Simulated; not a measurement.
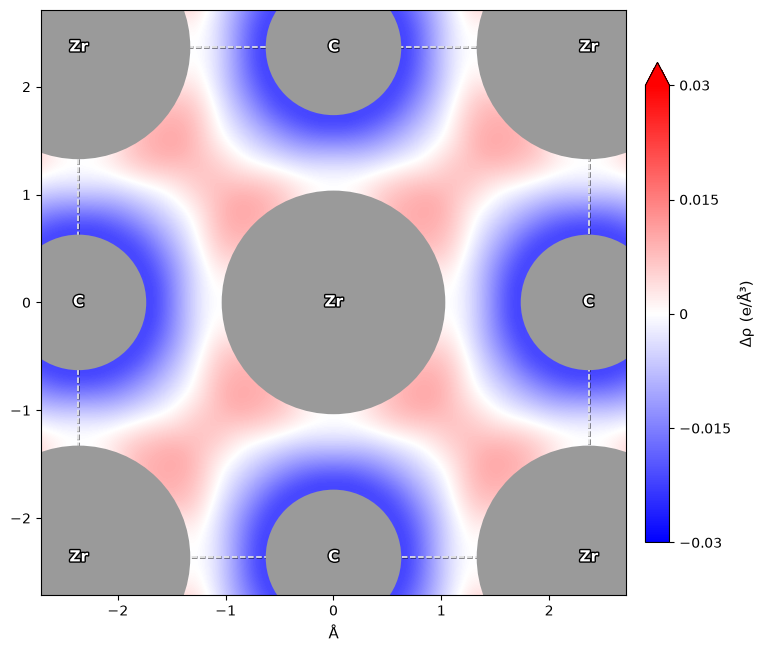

ZrC: difference of two self-consistent densities at the same geometry, ρ(PBEsol) − ρ(r2SCAN), on the (010) plane of the conventional cell. Grey discs cover the cores, where the PAW densities can't be compared. Cores are masked to 1.0 Å (Zr) and 0.6 Å (C).

Space group Fm-3m.

Both runs: unnamed code, scalar-relativistic, plane waves and PAW, cutoffs of 420 and 500 eV, same k-points and PAW files (made with PBE).

```
Zr C
1.0
     4.73000    0.00000    0.00000
     0.00000    4.73000    0.00000
     0.00000    0.00000    4.73000
Zr C
4 4
Direct
  0.50000 0.00000 0.00000
  0.00000 0.50000 0.00000
  0.00000 0.00000 0.50000
  0.50000 0.50000 0.50000
  0.00000 0.00000 0.00000
  0.50000 0.50000 0.00000
  0.50000 0.00000 0.50000
  0.00000 0.50000 0.50000
```

Q: What differs between the two levels of theory?

A: Against r2SCAN, and outside the masked cores, the largest gain lies at the edge of the masked core of Zr, and the largest loss lies at the edge of the masked core of C.
- Bader charges are Zr +2.01 and C −2.01 e with r2SCAN and Zr +1.86 and C −1.86 e with PBEsol.
- At this volume the pressure is −3 GPa with r2SCAN and −8 GPa with PBEsol.

Timing: of two timed runs behind this (inputs of 2 atoms), the shorter needed 16 s of wall time and the longer 23 s, on one thread of Arm Neoverse N1. Launch command: `dft run input.yaml --threads 1 --pin off --max-ram 2560MiB --backend cpu --events-out ev --progress --plain --runs-dir out`. The hosts were shared, and the program was a development build.
